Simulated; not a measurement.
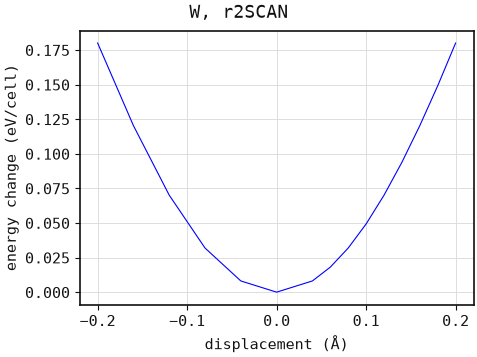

Plotted: energy change against displacement for W, space group Fm-3m (No. 225).

Structure:
```xyz
8
Lattice="4.0600 -4.0600 0.0000 4.0600 0.0000 4.0600 0.0000 -4.0600 4.0600" Properties=species:S:1:pos:R:3 pbc="T T T"
W     2.0300   -2.0300    0.0000
W     2.0300   -4.0600    2.0300
W     4.0600   -2.0300    2.0300
W     4.0600   -4.0600    4.0600
W     0.0000    0.0000    0.0000
W     0.0000   -2.0300    2.0300
W     2.0300    0.0000    2.0300
W     2.0300   -2.0300    4.0600
```

How it was computed, with an electronic-structure code: one atom of a crystal moved along a line, all else fixed, by plane-wave density functional theory with PAW datasets, free energies less that of the undisturbed cell, pressure positive in compression; scalar-relativistic. Level: r2SCAN, no spin polarisation.

```tsv
setting	value
wave cutoff	500 eV
k mesh	10×10×10
occupations	Gaussian
smearing width	0.15 eV
k shift	(0, 0, 0) (mesh steps)
start	as given
moved atom	1
direction	(0.5774, 0.5774, 0.5774) (Cartesian unit vector)
```

The points at displacement −0.16, −0.08, 0.04, 0.12 and 0.2 follow from computed ones by symmetry.

From this curve and the settings, what does the calculation give for the force along the direction (sum over moved atoms) and pressure at the same points?

The force along the direction (sum over moved atoms) falls from 1.59 eV/Å at displacement −0.20 Å to −1.59 eV/Å at 0.20 Å, and changes sign near 0.00 Å. The pressure goes from −7.793 GPa at displacement −0.20 Å to −7.793 GPa at 0.20 Å, not monotonically, with a low of −8.837 GPa at 0.00 Å.

```
displacement (Å)  force along the direction (sum over moved atoms) (eV/Å)  pressure (GPa)
           -0.20                                                     1.59          -7.793
           -0.16                                                     1.39          -8.164
           -0.12                                                     1.12          -8.457
           -0.08                                                     0.78          -8.667
           -0.04                                                     0.40          -8.795
            0.00                                                     0.00          -8.837
            0.04                                                    -0.40          -8.795
            0.06                                                    -0.60          -8.742
            0.08                                                    -0.78          -8.667
            0.10                                                    -0.96          -8.573
            0.12                                                    -1.12          -8.457
            0.14                                                    -1.26          -8.320
            0.16                                                    -1.39          -8.164
            0.18                                                    -1.50          -7.988
            0.20                                                    -1.59          -7.793
```

Keep in mind: reference crystal is not relaxed.

Timing: 10 of the runs behind this (r2SCAN single point; inputs of 8 atoms) took 25 to 49 s of wall time each (median 41 s), on 2 threads of Intel Xeon 6975P-C (Granite Rapids) or Intel Xeon Platinum 8259CL (Skylake/Cascade Lake). Launch command: `dft run input.yaml --threads 2 --pin off --max-ram 5120MiB --backend cpu --events-out ev --progress --plain --runs-dir out`. The hosts were shared with other jobs. The program was a development build.
